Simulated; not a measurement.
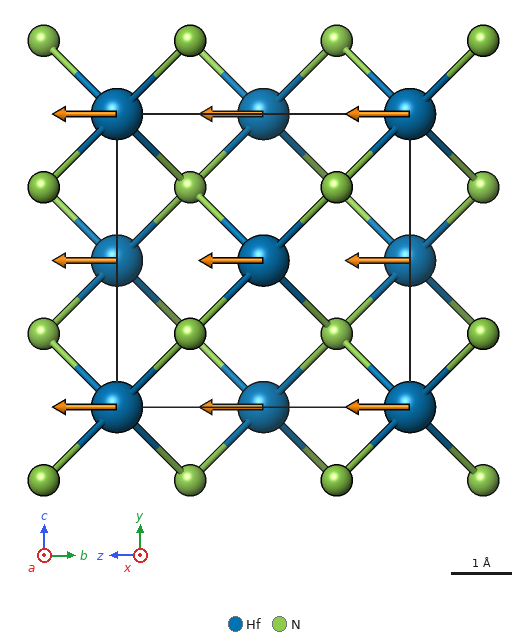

Energy scan for solid HfN (F-43m), in which the whole Hf sublattice is shifted rigidly, along Cartesian [0 0 1], all else fixed. The picture shows the reference cell. The orange arrows give the direction of positive displacement. Style: ball-and-stick. Shown: the conventional cell (4 times the calculation's cell), along the a axis. Lengths and directions refer to the drawn axes.

Computed with an electronic-structure code, DFT PBEsol, scalar-relativistic, plane waves, PAW. Settings: plane-wave cutoff 420 eV; k-point mesh 16 × 16 × 16; occupations gaussian; smearing width 0.15 eV; no spin polarisation. Energies (free energies at the smearing named) are counted from the cell as listed in its source, which wasn't relaxed.

Input
```yaml
crystal:
  lattice:
    - [0.0, 2.454822, 2.454822]
    - [2.454822, 0.0, 2.454822]
    - [2.454822, 2.454822, 0.0]
  atoms:
    - { symbol: Hf, position: [0.0, 0.0, 0.0] }
    - { symbol: "N", position: [0.75, 0.75, 0.75] }
basis:
  ecutwfc: 420
kpoints:
  mp_grid: { grid: [16, 16, 16] }
hamiltonian:
  xc: pbesol
scf:
  occupations: { method: gaussian, width: 0.15 }
output:
  forces: true
  stress: true
  eigenvalues: true
```

Run as
```bash
dft run input.yaml --threads 1 --pin off --max-ram 2560MiB --backend cpu --events-out ev --progress --plain --runs-dir out
```

Q: Give the energy at each point (the displacement: −0.1000, −0.0750, −0.0500, −0.0250, 0.0000, 0.0125, 0.0250, 0.0375, 0.0500, 0.0625, 0.0750, 0.0875, 0.1000 Å).

A:
```
displacement (Å)  E − E(ref) (meV/cell)
         −0.1000                   57.2
         −0.0750                   32.1
         −0.0500                   14.3
         −0.0250                    3.6
          0.0000                    0.0
          0.0125                    0.9
          0.0250                    3.6
          0.0375                    8.1
          0.0500                   14.3
          0.0625                   22.4
          0.0750                   32.1
          0.0875                   43.7
          0.1000                   57.2
```

Points that are alike by symmetry were computed once.

The lowest computed point lies at the displacement 0.00 Å (0.0 meV/cell). The end points stand at 57.2 meV/cell (−0.10 Å) and 57.2 meV/cell (0.10 Å). A fit over the points gives a curvature at zero of about 12 eV/Å² per cell. The well is symmetric. At the highest point the shortest interatomic distance is 2.07 Å, against 2.13 Å in the reference. The distortion takes the space group from F-43m to Imm2.

The computed profile (hollow markers are points alike by symmetry):

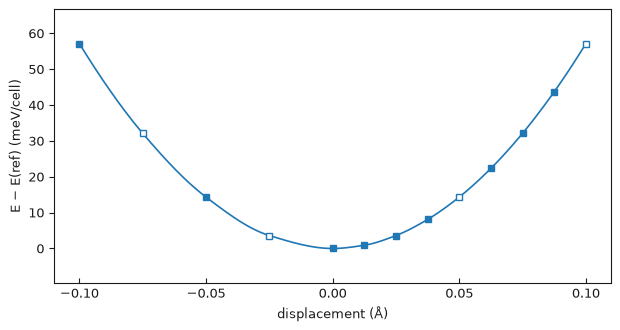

Cost: 9 of the runs behind this (PBEsol single point; inputs of 2 atoms) took 5.9 to 45 s of wall time each (median 34 s), on one thread of Intel Xeon at 2.7 GHz. The hosts were shared with other jobs. The program was a development build.
